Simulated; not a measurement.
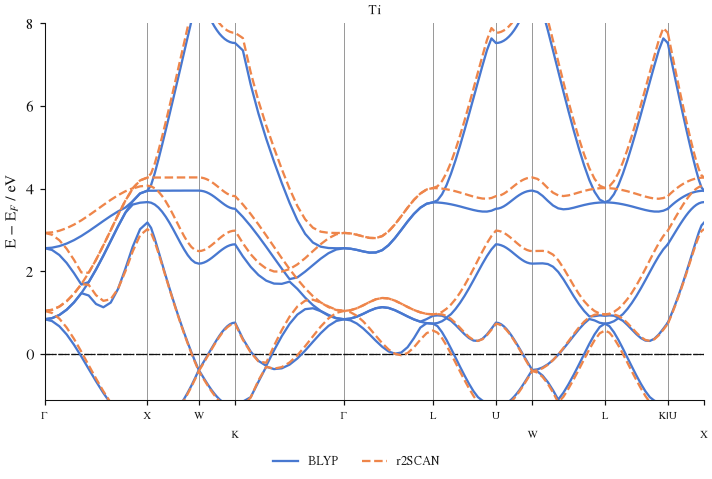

Band structures of fcc Ti, space group Fm-3m (No. 225), 1 atom in the primitive cell (cubic a = 4.060 Å), by two methods on the same cell. Each is counted from its own Fermi level.

### What changes from one method to the other?

Both give a metal. Levels within 1 eV of the Fermi level in either run differ by 0.10 eV on average and by 0.29 eV at most (between Γ and L). Filled levels 1 to 5 eV under it lie 0.11 eV deeper on average in r2SCAN than in BLYP.

Settings. BLYP: built-in PAW, no spin polarisation, no spin-orbit coupling, 11×11×11 k mesh, 420 eV cutoff, Fermi-Dirac smearing of 0.05 eV. r2SCAN: built-in PAW, no spin polarisation, no spin-orbit coupling, 11×11×11 k mesh, 500 eV cutoff, Fermi-Dirac smearing of 0.05 eV.

Bands are joined in order of energy. The cell is at 7 GPa in BLYP and 4 GPa in r2SCAN. The PAW data sets were made with another functional. The k mesh is thin for a metal, so its Fermi level is uncertain. This isn't the form of Ti at room conditions, which is hcp.

Wall-clock times: BLYP band structure, 0.92 s; r2SCAN band structure, 2.2 s. They ran on 2 threads of Arm Neoverse V1. The times give a sense of scale, and aren't a controlled comparison. The hosts were shared, and the program was a development build.
